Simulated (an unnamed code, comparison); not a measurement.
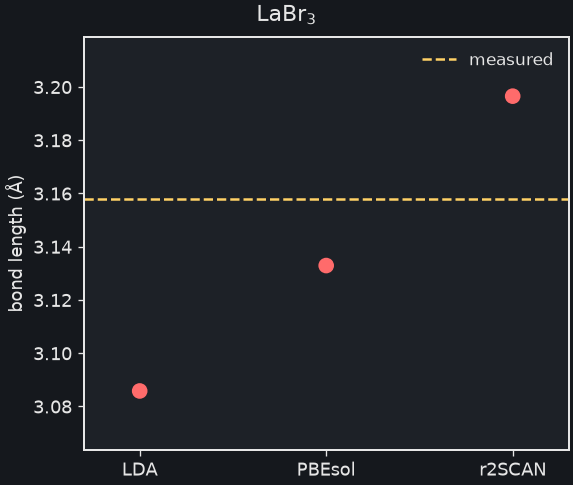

The figure shows the distance La–Br by several levels of theory beside the measured value for LaBr₃, space group P6_3/m (No. 176).

Calculation (unnamed code): density functional and related methods for the ideal system with static nuclei, beside a published experiment.

The measurement: X-ray diffraction (earlier work); solid-state structure quoted for comparison.

Settings: LDA: 420 eV, k mesh 6×6×6, own relaxed cell; PBEsol: 420 eV, k mesh 6×6×6, own relaxed cell; r2SCAN: 500 eV, k mesh 6×6×6, own relaxed cell.

Q: What is the measured value?

A: The measured value is 3.158 Å.

Q: Which level comes nearest, and how far is each from the measurement?

A: Nearest: PBEsol. From nearest to farthest: PBEsol 3.133 (−0.8 %); r2SCAN 3.197 (+1.2 %); LDA 3.086 (−2.3 %) (values in Å).

Q: Do the levels err to one side?

A: The measurement lies within the span of the levels.

Keep in mind: measured value quoted from an earlier experiment; about the measurement: literature crystal structure quoted for comparison; upper end of a range, no uncertainty or temperature given; about the measurement and the calculation: same quantity: the longer of the two La–Br distances in nine-coordinate LaBr3, static cell against a measurement of unstated temperature.

Notes kept with the whole set of runs made for this paper; some concern runs or levels that aren't shown here:
- Cells, moduli and phonons were computed without spin-orbit coupling.
- Plain PBE (with or without D3, U or spin-orbit coupling) is not among the levels shown.

Wall times with 8 atoms in the input, where recorded: LDA single point, 3.2 s; r2SCAN single point, 4.2 s; PBEsol single point, 4.9 s; PBEsol cell relaxation, 69 s; r2SCAN cell relaxation, 70 s; LDA cell relaxation, 81 s. They ran on 4 threads of various Arm Neoverse and Intel Xeon processors. This isn't a like-for-like benchmark. The hosts were shared with other jobs. The unnamed code was a development build.
